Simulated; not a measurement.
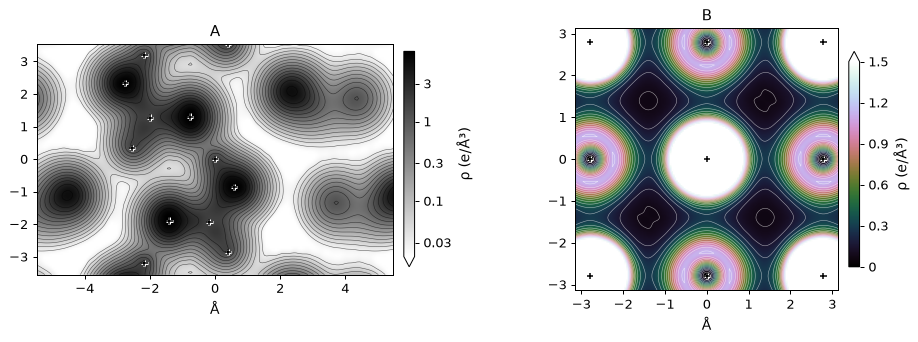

The valence pseudo-density of 2 systems, each on a plane through atoms (crosses mark nuclei in the plane).

All numbers below come from DFT PBE+D3(BJ), scalar-relativistic, plane waves, PAW.

System 1: HgS, the (001) plane of the conventional cell. Space group Fm-3m; a structure from a database of computed crystals, not necessarily the ambient phase; computed pressure about −3 GPa in this cell.

```
CELL_PARAMETERS angstrom
5.58153 0.00000 0.00000
0.00000 5.58153 0.00000
0.00000 0.00000 5.58153
ATOMIC_POSITIONS crystal
Hg 0.00000 0.00000 0.00000
Hg 0.50000 0.50000 0.00000
Hg 0.50000 0.00000 0.50000
Hg 0.00000 0.50000 0.50000
S 0.50000 0.00000 0.00000
S 0.00000 0.50000 0.00000
S 0.00000 0.00000 0.50000
S 0.50000 0.50000 0.50000
```

System 2: H$_{2}$CO$_{2}$, the (011) plane of the conventional cell. Space group Pna2₁; a structure from a database of computed crystals, not necessarily the ambient phase; changed on purpose from its base cell (volume × 0.94, shape and atoms relaxed).

Q: Which map belongs to which system?

A: Panel A is system 2, H$_{2}$CO$_{2}$: the plane holds H, C and O. O–H (1.04 Å): ρ is about 3.4 e/Å³ halfway. Panel B is system 1, HgS: the plane holds Hg and S. Hg–S (2.79 Å): ρ is about 0.29 e/Å³ halfway.

Wall time of the runs: PBE+D3(BJ) single point (2 atoms), 5.4 s on one thread; PBE+D3(BJ) fixed-volume relaxation (20 atoms), 60 s on 8 threads. They ran on Arm Neoverse V1. Each time covers all that its run computed. The hosts were shared, so the times are rough. The program was a development build.
